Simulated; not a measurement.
Geometry relaxation, with input and output: CaZn₅ (part 2 of 3)

CaZn₅ (P-62m, 6 atoms in the cell); DFT PBE, scalar-relativistic, plane waves, PAW, no spin polarisation; cutoff 420 eV, 6×6×6 k-mesh, Gaussian smearing of 0.1 eV. The structure derives from an entry of the Crystallography Open Database. It belongs to a series of runs on one base structure; here: 1 of 6 Zn sites taken by Ca, cell and atoms relaxed.

Geometry of the input (Å; fractional positions):
```
4.2652  -2.4625  0.0000
0.0000  4.9251  0.0000
0.0000  0.0000  5.3314
Zn 0.0000  0.3333  0.2500
Ca 0.6667  0.6667  0.2500
Zn 0.3333  1.0000  0.2500
Zn 0.3333  0.3333  0.7500
Zn 0.0000  0.6667  0.7500
Zn 0.6667  1.0000  0.7500
```

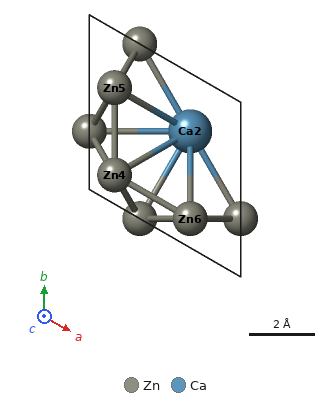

Fig. 1: The geometry at step 9 of the log (ball-and-stick view of the cell of the calculation, along the c axis; atoms are numbered from 1 in the order of the input).

### Output, continued
```
SCF iter   1: F=—  HF=-18413.399457 eV  |F-HF|=—  |Δ(HF+E_count)|=         —  Δρ=9.18e-3  dr2=1.10e-1  ethr=1.58e-4  ⟨swp⟩=2.1  Hψ=8868  notcnv=0
preconditioner: auto → Kerker (q_TF=auto, 2.534 Å⁻¹)  [metal: Δε(μ)=0.051 eV  Ē_g=10.796 eV  σ=0.100 eV  W_gap=0.28  n_scr=26 (ndim 8)  ℏωp=29.3 eV  f_vac=0.000  D(μ)=1.86/eV (n_scr^D=8)]
SCF iter   2: F=—  HF=-18413.373657 eV  |F-HF|=—  |Δ(HF+E_count)|=   2.58e-2  Δρ=5.17e-3  dr2=4.15e-2  ethr=1.57e-4  ⟨swp⟩=3.6  Hψ=2201  notcnv=0
SCF iter   3: F=—  HF=-18413.365811 eV  |F-HF|=—  |Δ(HF+E_count)|=   7.85e-3  Δρ=3.60e-3  dr2=1.14e-2  ethr=5.92e-5  ⟨swp⟩=3.9  Hψ=3244  notcnv=0  defer=1
SCF iter   4: F=—  HF=-18413.360191 eV  |F-HF|=—  |Δ(HF+E_count)|=   5.62e-3  Δρ=1.03e-3  dr2=1.47e-3  ethr=1.62e-5  ⟨swp⟩=3.1  Hψ=2760  notcnv=0  defer=1
SCF iter   5: F=—  HF=-18413.360021 eV  |F-HF|=—  |Δ(HF+E_count)|=   1.70e-4  Δρ=3.60e-4  dr2=1.61e-4  ethr=2.09e-6  ⟨swp⟩=2.1  Hψ=2286  notcnv=0  defer=2
SCF iter   6: F=—  HF=-18413.360021 eV  |F-HF|=—  |Δ(HF+E_count)|=   5.60e-8  Δρ=2.77e-4  dr2=6.75e-5  ethr=2.30e-7  ⟨swp⟩=3.2  Hψ=2957  notcnv=0  defer=2
SCF iter   7: F=—  HF=-18413.359988 eV  |F-HF|=—  |Δ(HF+E_count)|=   3.29e-5  Δρ=1.10e-4  dr2=1.23e-5  ethr=9.65e-8  ⟨swp⟩=3.0  Hψ=2724  notcnv=0  defer=2
SCF iter   8: F=—  HF=-18413.359987 eV  |F-HF|=—  |Δ(HF+E_count)|=   1.25e-6  Δρ=2.70e-5  dr2=1.35e-6  ethr=1.75e-8  ⟨swp⟩=2.4  Hψ=2434  notcnv=0  defer=2
SCF iter   9: F=-18413.359987 eV  HF=-18413.359987 eV  |F-HF|=3.45e-8  |Δ(HF+E_count)|=   3.03e-8  Δρ=1.20e-5  dr2=1.42e-7  ethr=8.57e-10  ⟨swp⟩=11.6  Hψ=7304  notcnv=0
SCF 6 converged in 9 iterations: F = -18413.359987 eV  dr2 = 1.42e-7
relax step   6: F+E_penalty+E_count = -18413.35998711 eV  Δ(F+E_penalty+E_count) = -1.100e-1 eV  max|allowed force component| = 5.416e-2 eV/Å  Δτ_max = 0.1953 Å  P = -1.538 GPa  Ω = 109.095 Å³  energy of the carried Pulay correction = +1.107e-3 eV  (9 SCF iters, dr2 threshold 6.00e-7 eV, accepted)
Crystal: 6 atoms, lattice volume = 106.250 Å³
Basis set: ecut = 420 eV, 2061 PW (Γ), exchange–correlation on 72×72×72 points (8 copies of the dense FFT grid, shifted against one another)
iter 1 solved again at ethr=1.93e-5 eV; its pass at ethr=3.10e-3 eV (dr2=1.35e-2 eV) is discarded
SCF iter   1: F=—  HF=-18413.383736 eV  |F-HF|=—  |Δ(HF+E_count)|=         —  Δρ=3.94e-3  dr2=1.70e-2  ethr=1.93e-5  ⟨swp⟩=3.2  Hψ=8768  notcnv=0
preconditioner: auto → Kerker (q_TF=auto, 2.545 Å⁻¹)  [metal: Δε(μ)=0.119 eV  Ē_g=10.730 eV  σ=0.100 eV  W_gap=0.49  n_scr=26 (ndim 8)  ℏωp=29.7 eV  f_vac=0.000  D(μ)=1.87/eV (n_scr^D=8)]
SCF iter   2: F=—  HF=-18413.380069 eV  |F-HF|=—  |Δ(HF+E_count)|=   3.67e-3  Δρ=1.27e-3  dr2=3.07e-3  ethr=1.93e-5  ⟨swp⟩=3.2  Hψ=2860  notcnv=0
preconditioner: auto → Resta (q_TF=auto, 2.545 Å⁻¹)  ε∞=8.6  [insulator: Δε(μ)=0.117 eV  Ē_g=10.780 eV  σ=0.100 eV  W_gap=0.50  n_scr=26 (ndim 8)  ℏωp=29.7 eV  f_vac=0.000  D(μ)=1.89/eV (n_scr^D=8)  ε∞_Penn≈8.6]
SCF iter   3: F=—  HF=-18413.378787 eV  |F-HF|=—  |Δ(HF+E_count)|=   1.28e-3  Δρ=1.01e-3  dr2=1.65e-3  ethr=4.38e-6  ⟨swp⟩=2.8  Hψ=2790  notcnv=0
SCF iter   4: F=—  HF=-18413.378301 eV  |F-HF|=—  |Δ(HF+E_count)|=   4.86e-4  Δρ=3.26e-4  dr2=6.35e-5  ethr=2.36e-6  ⟨swp⟩=2.3  Hψ=2100  notcnv=0
SCF iter   5: F=—  HF=-18413.378322 eV  |F-HF|=—  |Δ(HF+E_count)|=   2.06e-5  Δρ=7.32e-5  dr2=6.17e-6  ethr=9.08e-8  ⟨swp⟩=2.5  Hψ=2359  notcnv=0
SCF iter   6: F=—  HF=-18413.378318 eV  |F-HF|=—  |Δ(HF+E_count)|=   3.44e-6  Δρ=4.07e-5  dr2=1.41e-6  ethr=8.81e-9  ⟨swp⟩=3.2  Hψ=2974  notcnv=0
SCF iter   7: F=—  HF=-18413.378319 eV  |F-HF|=—  |Δ(HF+E_count)|=   6.15e-7  Δρ=3.50e-5  dr2=7.38e-7  ethr=8.57e-10  ⟨swp⟩=11.2  Hψ=7832  notcnv=0
SCF iter   8: F=-18413.378319 eV  HF=-18413.378319 eV  |F-HF|=4.26e-8  |Δ(HF+E_count)|=   4.69e-7  Δρ=7.89e-6  dr2=4.45e-8  ethr=8.57e-10  ⟨swp⟩=8.2  Hψ=6699  notcnv=0
SCF 7 converged in 8 iterations: F = -18413.378319 eV  dr2 = 4.45e-8
relax step   7: F+E_penalty+E_count = -18413.37831853 eV  Δ(F+E_penalty+E_count) = -1.833e-2 eV  max|allowed force component| = 3.314e-3 eV/Å  Δτ_max = 0.0404 Å  P = +0.069 GPa  Ω = 106.250 Å³  energy of the carried Pulay correction = +2.221e-3 eV  (8 SCF iters, dr2 threshold 6.00e-7 eV, accepted)
Crystal: 6 atoms, lattice volume = 106.344 Å³
iter 1 solved again at ethr=9.88e-8 eV; its pass at ethr=3.10e-3 eV (dr2=6.91e-5 eV) is discarded
SCF iter   1: F=—  HF=-18413.378600 eV  |F-HF|=—  |Δ(HF+E_count)|=         —  Δρ=2.14e-4  dr2=3.75e-5  ethr=9.88e-8  ⟨swp⟩=4.0  Hψ=7805  notcnv=0
preconditioner: auto → Kerker (q_TF=auto, 2.545 Å⁻¹)  [metal: Δε(μ)=0.098 eV  Ē_g=10.801 eV  σ=0.100 eV  W_gap=0.45  n_scr=26 (ndim 8)  ℏωp=29.7 eV  f_vac=0.000  D(μ)=1.80/eV (n_scr^D=8)]
SCF iter   2: F=—  HF=-18413.378594 eV  |F-HF|=—  |Δ(HF+E_count)|=   6.06e-6  Δρ=9.16e-5  dr2=8.76e-6  ethr=5.36e-8  ⟨swp⟩=2.9  Hψ=2703  notcnv=0
SCF iter   3: F=—  HF=-18413.378592 eV  |F-HF|=—  |Δ(HF+E_count)|=   1.45e-6  Δρ=6.73e-5  dr2=4.34e-6  ethr=1.25e-8  ⟨swp⟩=2.9  Hψ=2797  notcnv=0
SCF iter   4: F=—  HF=-18413.378592 eV  |F-HF|=—  |Δ(HF+E_count)|=   6.15e-7  Δρ=1.93e-5  dr2=3.08e-7  ethr=6.20e-9  ⟨swp⟩=3.2  Hψ=2985  notcnv=0
SCF iter   5: F=-18413.378592 eV  HF=-18413.378592 eV  |F-HF|=5.42e-9  |Δ(HF+E_count)|=   1.21e-7  Δρ=4.04e-6  dr2=2.06e-8  ethr=3.31e-10  ⟨swp⟩=8.1  Hψ=6629  notcnv=0
SCF 8 converged in 5 iterations: F = -18413.378592 eV  dr2 = 2.06e-8
relax step   8: F+E_penalty+E_count = -18413.37859166 eV  Δ(F+E_penalty+E_count) = -2.731e-4 eV  max|allowed force component| = 1.616e-4 eV/Å  Δτ_max = 0.0025 Å  P = -0.008 GPa  Ω = 106.344 Å³  energy of the carried Pulay correction = +2.184e-3 eV  (5 SCF iters, dr2 threshold 2.32e-7 eV, accepted)
Basis set: ecut = 420 eV, 2061 PW (Γ), exchange–correlation on 72×72×60 points (8 copies of the dense FFT grid, shifted against one another)
Initial wavefunctions: pseudopotential atomic-orbital guess (no wavefunctions were taken with the density)
iter 1 solved again at ethr=1.05e-7 eV; its pass at ethr=3.10e-3 eV (dr2=7.38e-5 eV) is discarded
SCF iter   1: F=—  HF=-18413.372629 eV  |F-HF|=—  |Δ(HF+E_count)|=         —  Δρ=1.41e-3  dr2=6.04e-5  ethr=1.05e-7  ⟨swp⟩=3.0  Hψ=8377  notcnv=0
preconditioner: auto → Kerker (q_TF=auto, 2.545 Å⁻¹)  [metal: Δε(μ)=0.099 eV  Ē_g=10.800 eV  σ=0.100 eV  W_gap=0.46  n_scr=26 (ndim 8)  ℏωp=29.7 eV  f_vac=0.000  D(μ)=1.80/eV (n_scr^D=8)]
SCF iter   2: F=—  HF=-18413.380240 eV  |F-HF|=—  |Δ(HF+E_count)|=   7.61e-3  Δρ=7.62e-4  dr2=5.24e-5  ethr=8.63e-8  ⟨swp⟩=2.0  Hψ=2047  notcnv=0
SCF iter   3: F=—  HF=-18413.382268 eV  |F-HF|=—  |Δ(HF+E_count)|=   2.03e-3  Δρ=3.19e-4  dr2=4.03e-6  ethr=7.48e-8  ⟨swp⟩=2.0  Hψ=1981  notcnv=0
SCF iter   4: F=—  HF=-18413.382759 eV  |F-HF|=—  |Δ(HF+E_count)|=   4.91e-4  Δρ=1.91e-5  dr2=3.21e-7  ethr=5.76e-9  ⟨swp⟩=2.0  Hψ=2047  notcnv=0
SCF iter   5: F=—  HF=-18413.382760 eV  |F-HF|=—  |Δ(HF+E_count)|=   8.83e-7  Δρ=7.99e-6  dr2=6.49e-8  ethr=4.58e-10  ⟨swp⟩=2.0  Hψ=1924  notcnv=0
SCF iter   6: F=—  HF=-18413.382760 eV  |F-HF|=—  |Δ(HF+E_count)|=   9.42e-8  Δρ=4.92e-6  dr2=2.57e-8  ethr=9.27e-11  ⟨swp⟩=2.0  Hψ=1994  notcnv=0
SCF iter   7: F=—  HF=-18413.382760 eV  |F-HF|=—  |Δ(HF+E_count)|=   2.21e-8  Δρ=4.09e-6  dr2=1.65e-8  ethr=3.66e-11  ⟨swp⟩=2.0  Hψ=2040  notcnv=0
SCF iter   8: F=—  HF=-18413.382760 eV  |F-HF|=—  |Δ(HF+E_count)|=   4.93e-9  Δρ=1.07e-6  dr2=4.15e-9  ethr=2.36e-11  ⟨swp⟩=2.0  Hψ=1934  notcnv=0
SCF iter   9: F=-18413.382760 eV  HF=-18413.382760 eV  |F-HF|=3.64e-12  |Δ(HF+E_count)|=  6.51e-10  Δρ=1.35e-7  dr2=2.60e-11  ethr=1.00e-12  ⟨swp⟩=3.4  Hψ=4715  notcnv=0
SCF 9 converged in 9 iterations: F = -18413.382760 eV  dr2 = 2.60e-11
relax step   9: F+E_penalty+E_count = -18413.38275997 eV  Δ(F+E_penalty+E_count) = -4.168e-3 eV  max|allowed force component| = 1.571e-4 eV/Å  Δτ_max = 0.0000 Å  P = +0.078 GPa  Ω = 106.344 Å³  stress off target by 1.50e-1 GPa  SCF on the basis re-selected at this cell (its energy is not comparable with the rows above)  (9 SCF iters)
basis re-selected at this cell: Δ(F+E_penalty+E_count) = -4.168e-3 eV, ΔP = +0.086 GPa vs the last step (what re-selecting the basis moved, of the pressure what is left beyond the Pulay correction that the steps carried, after the strain that the cell walked since its last selection, with what the two solves' SCF thresholds leave and, on support functions, any second-order correction that the steps lacked; it is no measure of the basis error at this ecutwfc). The dense FFT grid was sized anew with the basis: this SCF ran on 36×36×30 points, the steps before it on 36×36×36, so part of this shift can come from that change (see relax.cell in the input reference). This SCF's stress stands 1.50e-1 GPa from its target on what of the cell is left free (relax.cell.stress_tol is 1.50e-1 GPa) and its largest allowed force component is 1.57e-4 eV/Å (relax.f_tol is 1.50e-2 eV/Å): not within both, so this SCF does not close the relaxation
Crystal: 6 atoms, lattice volume = 106.487 Å³
iter 1 solved again at ethr=7.70e-8 eV; its pass at ethr=3.10e-3 eV (dr2=5.39e-5 eV) is discarded
SCF iter   1: F=—  HF=-18413.382865 eV  |F-HF|=—  |Δ(HF+E_count)|=         —  Δρ=1.64e-4  dr2=4.57e-5  ethr=7.70e-8  ⟨swp⟩=2.7  Hψ=5301  notcnv=0
preconditioner: auto → Resta (q_TF=auto, 2.544 Å⁻¹)  ε∞=8.6  [insulator: Δε(μ)=0.109 eV  Ē_g=10.797 eV  σ=0.100 eV  W_gap=0.51  n_scr=26 (ndim 8)  ℏωp=29.7 eV  f_vac=0.000  D(μ)=1.85/eV (n_scr^D=8)  ε∞_Penn≈8.6]
SCF iter   2: F=—  HF=-18413.382859 eV  |F-HF|=—  |Δ(HF+E_count)|=   6.01e-6  Δρ=6.48e-5  dr2=8.66e-6  ethr=6.53e-8  ⟨swp⟩=2.0  Hψ=2013  notcnv=0
SCF iter   3: F=—  HF=-18413.382856 eV  |F-HF|=—  |Δ(HF+E_count)|=   2.73e-6  Δρ=4.63e-5  dr2=4.80e-6  ethr=1.24e-8  ⟨swp⟩=2.0  Hψ=1992  notcnv=0
SCF iter   4: F=—  HF=-18413.382855 eV  |F-HF|=—  |Δ(HF+E_count)|=   1.28e-6  Δρ=1.49e-5  dr2=1.63e-7  ethr=6.85e-9  ⟨swp⟩=2.0  Hψ=1902  notcnv=0
SCF iter   5: F=-18413.382855 eV  HF=-18413.382855 eV  |F-HF|=1.28e-8  |Δ(HF+E_count)|=   4.79e-8  Δρ=4.64e-6  dr2=1.73e-8  ethr=8.06e-11  ⟨swp⟩=5.4  Hψ=4772  notcnv=0
SCF 10 converged in 5 iterations: F = -18413.382855 eV  dr2 = 1.73e-8
relax step  10: F+E_penalty+E_count = -18413.38285504 eV  Δ(F+E_penalty+E_count) = -9.507e-5 eV  max|allowed force component| = 3.941e-5 eV/Å  Δτ_max = 0.0001 Å  P = +0.011 GPa  Ω = 106.487 Å³  energy of the carried Pulay correction = -6.141e-5 eV  (5 SCF iters, dr2 threshold 5.64e-8 eV, accepted)
iter 1 solved again at ethr=2.19e-8 eV; its pass at ethr=3.10e-3 eV (dr2=1.53e-5 eV) is discarded
SCF iter   1: F=—  HF=-18413.382819 eV  |F-HF|=—  |Δ(HF+E_count)|=         —  Δρ=1.21e-4  dr2=3.33e-7  ethr=2.19e-8  ⟨swp⟩=3.3  Hψ=8621  notcnv=0
preconditioner: auto → Resta (q_TF=auto, 2.544 Å⁻¹)  ε∞=8.6  [insulator: Δε(μ)=0.111 eV  Ē_g=10.792 eV  σ=0.100 eV  W_gap=0.51  n_scr=26 (ndim 8)  ℏωp=29.7 eV  f_vac=0.000  D(μ)=1.85/eV (n_scr^D=8)  ε∞_Penn≈8.6]
SCF iter   2: F=—  HF=-18413.382893 eV  |F-HF|=—  |Δ(HF+E_count)|=   7.39e-5  Δρ=6.15e-5  dr2=9.31e-8  ethr=4.75e-10  ⟨swp⟩=2.0  Hψ=2128  notcnv=0
SCF iter   3: F=—  HF=-18413.382917 eV  |F-HF|=—  |Δ(HF+E_count)|=   2.42e-5  Δρ=8.68e-6  dr2=1.78e-8  ethr=1.33e-10  ⟨swp⟩=2.0  Hψ=2130  notcnv=0
SCF iter   4: F=—  HF=-18413.382917 eV  |F-HF|=—  |Δ(HF+E_count)|=   2.82e-7  Δρ=9.18e-7  dr2=6.25e-10  ethr=2.54e-11  ⟨swp⟩=2.0  Hψ=2031  notcnv=0
SCF iter   5: F=-18413.382917 eV  HF=-18413.382917 eV  |F-HF|=1.09e-11  |Δ(HF+E_count)|=   1.29e-9  Δρ=3.23e-7  dr2=8.90e-11  ethr=1.00e-12  ⟨swp⟩=5.0  Hψ=4536  notcnv=0
SCF 11 converged in 5 iterations: F = -18413.382917 eV  dr2 = 8.90e-11
relax step  11: F+E_penalty+E_count = -18413.38291718 eV  Δ(F+E_penalty+E_count) = -6.214e-5 eV  max|allowed force component| = 3.947e-5 eV/Å  Δτ_max = 0.0000 Å  P = +0.011 GPa  Ω = 106.487 Å³  stress off target by 1.66e-2 GPa  SCF on the basis re-selected at this cell (its energy is not comparable with the rows above)  (5 SCF iters)
```

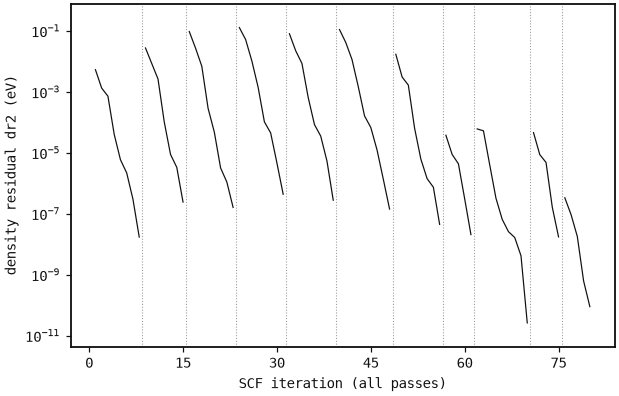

Fig. 2: Convergence of the self-consistent field: density residual dr2 against the SCF iteration. The dotted lines part the SCF passes of the relaxation: geometry steps, rejected trials and re-solves on a re-selected basis. The 11 passes take 5 to 9 iterations each, 80 in all.

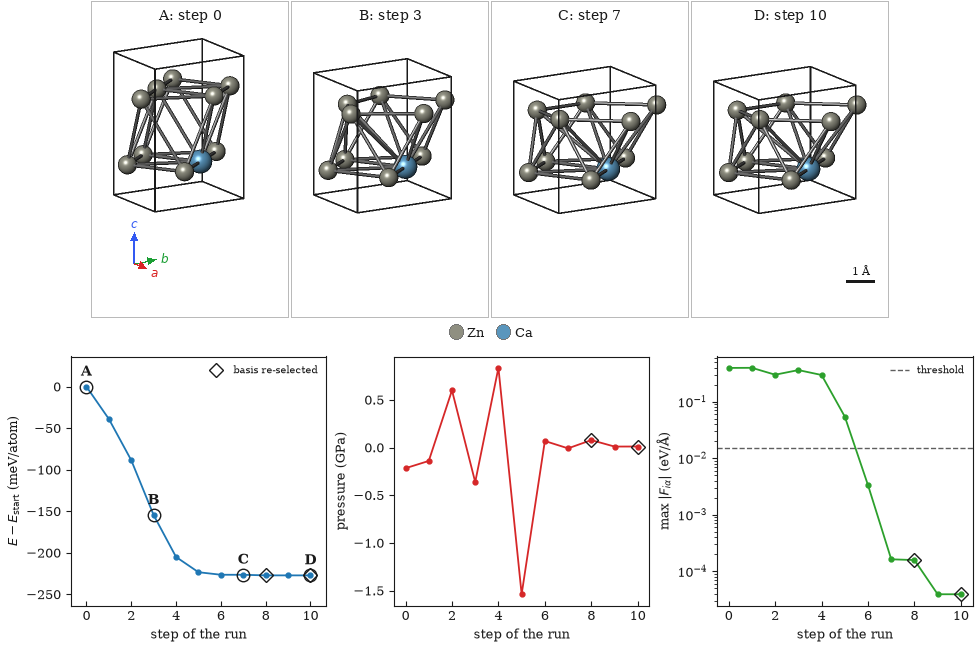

Fig. 3: Frames of the relaxation (ball-and-stick view of the cell of the calculation, seen slightly off an axis) above the curves, on which the letters mark them (the first geometry is step 0 here and step 1 in the log).

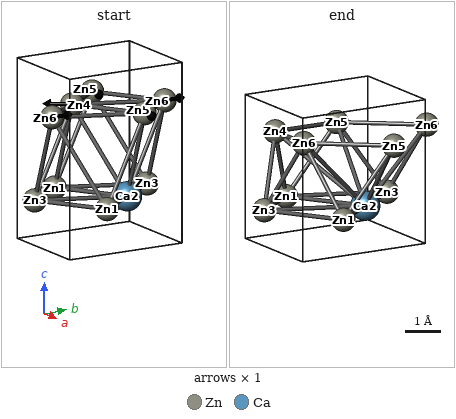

Fig. 4: Before (left) and after (right) the relaxation, at one scale (ball-and-stick view of the cell of the calculation, seen slightly off an axis). The black arrows give the displacements (without the part carried along by the change of the cell), at true length. The largest moves relative to the cell, 0.90 Å, are those of Zn4, Zn5 and Zn6. Ca stays in place. Cell: a = b 4.925 → 5.382 Å (+9.3 %), c 5.331 → 4.244 Å (−20.4 %). Volume −4.9 %. Among the contacts that change: Zn4–Zn5 2.843 → 4.661 Å, Ca2–Zn4 4.229 → 3.427 Å, Zn1–Zn4 3.131 → 2.630 Å, Ca2–Zn3 2.843 → 3.108 Å. The space group (tolerance 0.01 Å) goes from P-62m (No. 189) to P6/mmm (No. 191). The energy falls by 227 meV per atom in 8 geometry steps. The largest force component goes from 0.39 to under 0.0001 eV/Å. The pressure goes from −0.22 to 0.01 GPa. 1 further SCF at an unchanged geometry re-selected the plane-wave basis for the new cell. The energy change given includes the shifts at the re-selections in mid-walk, which come without any move. A last SCF at the same geometry on a re-selected plane-wave basis shifts the energy by next to nothing (0.0 meV per atom). (Atoms are counted from 1 in the order of the input.)

The PBE cell relaxation behind this (6 atoms in its input) took 3.4 min (wall time) on one thread of AMD EPYC 7R43 (Zen 3), with a peak memory of 0.47 GiB. The command was `dft run input.yaml --threads 1 --pin off --max-ram 2560MiB --backend cpu --events-out ev --progress --plain --runs-dir out`. The host was shared, and the program was a development build.
